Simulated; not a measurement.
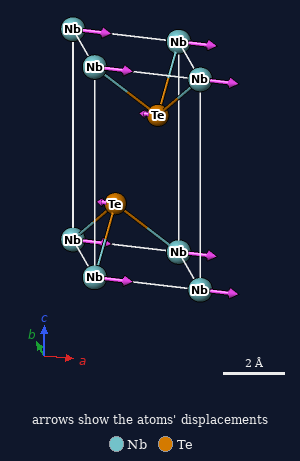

Phonons of a crystal of NbTe2, space group P-3m1 (No. 164), at the zone centre. The optical levels lie at 103 (×2), 149, 154 (×2), 252 cm⁻¹. One mode is drawn. Displacements are drawn as pink arrows; their common scale and sign are arbitrary. Style: ball-and-stick. Shown: the cell of the calculation, from a free direction.

Computed with an electronic-structure code, DFT PBE, scalar-relativistic, plane waves, PAW. Settings: plane-wave cutoff 420 eV; k-point mesh 12 × 12 × 8; occupations fermi dirac; smearing width 0.15 eV; no spin polarisation.

The frequencies depend somewhat on the k-mesh and the smearing.

To which level does it belong?

The level at 154 cm⁻¹. This is the E_u mode (doubly degenerate; one member of the set is drawn), optical level 3 of 4, counted from below, infrared-active by symmetry. The Nb sublattice moves against the Te sublattice, along a; the kinetic energy is shared as Nb 73 %, Te 27 %. In this calculation the crystal has no gap, so free carriers would screen its infrared response.

The PBE phonon run behind this needed 4.8 min on one thread of AMD EPYC 9R45 (Zen 5), with a peak memory of 1.8 GiB. The command was `dft run input.yaml --threads 1 --pin off --max-ram 2560MiB --backend cpu --events-out ev --progress --plain --runs-dir out`. The host was shared, so the time is rough. The program was a development build.
